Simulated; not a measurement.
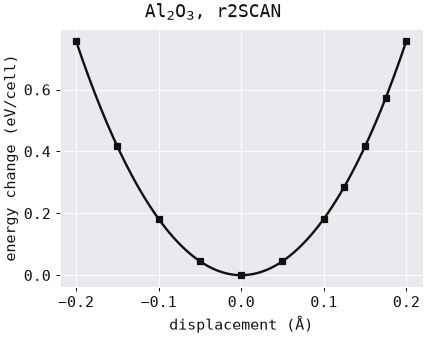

The plot gives the computed energy change against displacement for Al₂O₃, space group R3m (No. 160).

Starting cell:
```
CELL_PARAMETERS angstrom
1.50084 0.86651 5.76671
-1.50084 0.86651 5.76671
0.00000 -1.73302 5.76671
ATOMIC_POSITIONS crystal
Al 0.80706 0.80706 0.80706
Al 0.30674 0.30674 0.30674
O 0.97183 0.97183 0.97183
O 0.41788 0.41788 0.41788
O 0.19349 0.19349 0.19349
```

Computed with an electronic-structure code: all atoms of one element of a crystal moved along a line, all else fixed, by plane-wave density functional theory with PAW datasets, free energies less that of the undisturbed cell, pressure positive in compression; scalar-relativistic. Level: r2SCAN, no spin polarisation.

- wave cutoff: 500 eV
- k mesh: 12×12×12
- occupations: Gaussian
- smearing width: 0.05 eV
- k shift: (0, 0, 0) (mesh steps)
- start: as given
- moved element: Al
- direction: (1, 0, 0) (Cartesian unit vector)

The points at displacement −0.15, −0.05, 0.1 and 0.2 follow from computed ones by symmetry.

From this curve and the settings, what does the calculation give for the force along the direction (sum over moved atoms), pressure and gap on the k mesh at the same points?

The force along the direction (sum over moved atoms) falls from 8.0 eV/Å at displacement −0.200 Å to −8.0 eV/Å at 0.200 Å, and changes sign near 0.000 Å. The pressure goes from 8.210 GPa at displacement −0.200 Å to 8.210 GPa at 0.200 Å, not monotonically, with a low of 0.681 GPa at 0.000 Å. The gap on the k mesh stays open and runs from 5.042 eV at displacement −0.200 Å to 5.042 eV at 0.200 Å, with its largest value, 5.086 eV, at 0.000 Å.

```json
{"displacement (Å)": "-0.200", "force along the direction (sum over moved atoms) (eV/Å)": "8.0", "pressure (GPa)": "8.210", "gap on the k mesh (eV)": "5.042"}
{"displacement (Å)": "-0.150", "force along the direction (sum over moved atoms) (eV/Å)": "5.7", "pressure (GPa)": "4.865", "gap on the k mesh (eV)": "5.060"}
{"displacement (Å)": "-0.100", "force along the direction (sum over moved atoms) (eV/Å)": "3.7", "pressure (GPa)": "2.524", "gap on the k mesh (eV)": "5.074"}
{"displacement (Å)": "-0.050", "force along the direction (sum over moved atoms) (eV/Å)": "1.8", "pressure (GPa)": "1.139", "gap on the k mesh (eV)": "5.083"}
{"displacement (Å)": "0.000", "force along the direction (sum over moved atoms) (eV/Å)": "0.0", "pressure (GPa)": "0.681", "gap on the k mesh (eV)": "5.086"}
{"displacement (Å)": "0.050", "force along the direction (sum over moved atoms) (eV/Å)": "-1.8", "pressure (GPa)": "1.139", "gap on the k mesh (eV)": "5.083"}
{"displacement (Å)": "0.100", "force along the direction (sum over moved atoms) (eV/Å)": "-3.7", "pressure (GPa)": "2.524", "gap on the k mesh (eV)": "5.074"}
{"displacement (Å)": "0.125", "force along the direction (sum over moved atoms) (eV/Å)": "-4.7", "pressure (GPa)": "3.572", "gap on the k mesh (eV)": "5.068"}
{"displacement (Å)": "0.150", "force along the direction (sum over moved atoms) (eV/Å)": "-5.7", "pressure (GPa)": "4.865", "gap on the k mesh (eV)": "5.060"}
{"displacement (Å)": "0.175", "force along the direction (sum over moved atoms) (eV/Å)": "-6.8", "pressure (GPa)": "6.408", "gap on the k mesh (eV)": "5.052"}
{"displacement (Å)": "0.200", "force along the direction (sum over moved atoms) (eV/Å)": "-8.0", "pressure (GPa)": "8.210", "gap on the k mesh (eV)": "5.042"}
```

Note: reference crystal is not relaxed.

Run times: 7 of the runs behind this (r2SCAN single point; inputs of 5 atoms) needed 32 to 57 s of wall time each (median 56 s), on one thread of Arm Neoverse V2 or Intel Xeon 6975P-C (Granite Rapids). Launch command: `dft run input.yaml --threads 1 --pin off --max-ram 2560MiB --backend cpu --events-out ev --progress --plain --runs-dir out`. The hosts were shared with other jobs. The program was a development build.
